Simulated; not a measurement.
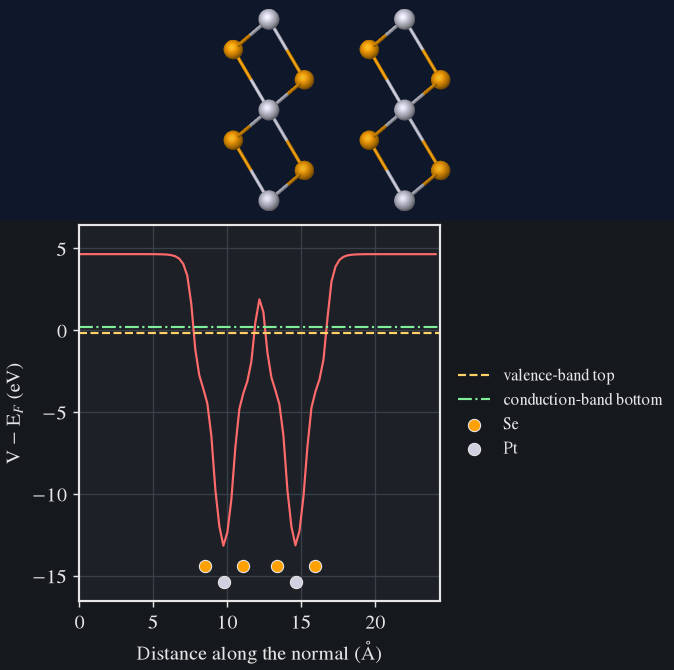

Plane-averaged electrostatic potential energy of an electron across the slab; circles at the bottom mark the heights of the atoms (positions after relaxation). The structure is drawn too. System: a (001) slab cut from PtSe₂ (P-3m1), ended by Se planes, 6 atoms in the cell. Method: DFT PBE+D3(BJ), scalar-relativistic, plane waves, PAW, no spin polarisation, 9×9×1 k mesh, 420 eV cutoff, Gaussian smearing of 0.1 eV.

From the vacuum level at the right face the ionisation potential is 4.83 eV and the electron affinity 4.47 eV; the left face gives the same. The slab's gap, their difference before rounding, is 0.36 eV. The two vacuum levels agree, so the slab has no net dipole along its normal. The outermost atoms are 7.5 Å apart, which leaves 16.9 Å of vacuum in a cell 24.4 Å high.

Spin-orbit coupling is left out, which matters for Pt.

Cost: a run of the PBE+D3(BJ) relaxation behind this (6 atoms in its input) took 62 s of wall time on 2 threads of Intel Xeon Platinum 8488C (Sapphire Rapids), with a peak memory of 0.68 GiB. The host was shared, so the time is rough. The program was a development build.
